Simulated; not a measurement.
KBr

```xyz
2
Lattice="3.7767 0.0000 0.0000 0.0000 3.7767 0.0000 0.0000 0.0000 3.7767" Properties=species:S:1:pos:R:3 pbc="T T T"
K     0.0000    0.0000    0.0000
Br    1.8883    1.8883    1.8883
```

Space group Pm-3m; a cell that goes back to a database of computed crystals (as listed there, or changed since), not necessarily the ambient phase; started from the database structure prototype, which need not be the ambient phase; changed on purpose from its base cell (hydrostatic strain -5.0%); computed pressure about 4 GPa in this cell.

These are results of an electronic-structure code, DFT, r2SCAN, plane waves, PAW, not measurements.

> What will maps of the valence pseudo-density and electron localisation function show?

K–Br (3.27 Å): the density is about 0.09 e/Å³ at the midpoint, with its minimum of 0.08 e/Å³ about 1.5 Å from K; the ELF is about 0.10 at the midpoint (a largely ionic contact).

> Does the calculation make it a metal, or give it a gap?

It is gapped, with a Kohn–Sham gap of 5.4 eV on the k-point mesh (the band edges may lie off the mesh, which would make the gap smaller).

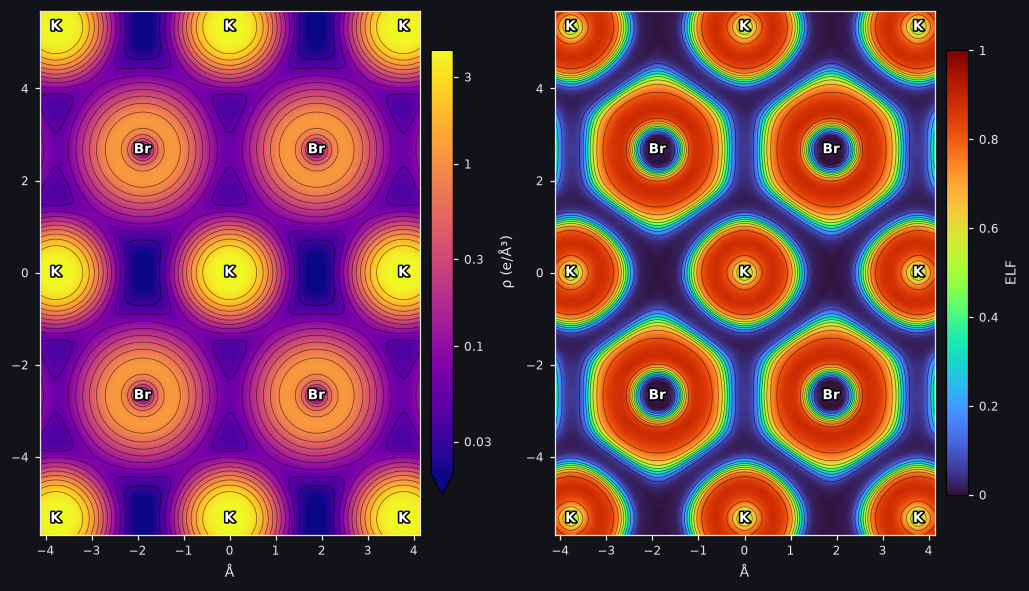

Computed valence pseudo-density and electron localisation function on the (110) plane of the conventional cell, in this order. 

The density is the valence pseudo-density of a PAW calculation; it isn't the true density close to the nuclei.

Time and hardware: the r2SCAN single point behind this (2 atoms in its input) needed 0.58 s on 4 threads of AMD EPYC 9R45 (Zen 5), with a peak memory of 0.46 GiB. Launch command: `dft run input.yaml --threads 4 --pin off --max-ram 4608MiB --backend cpu --events-out ev --progress --plain --runs-dir out`. The host was shared, and the program was a development build.
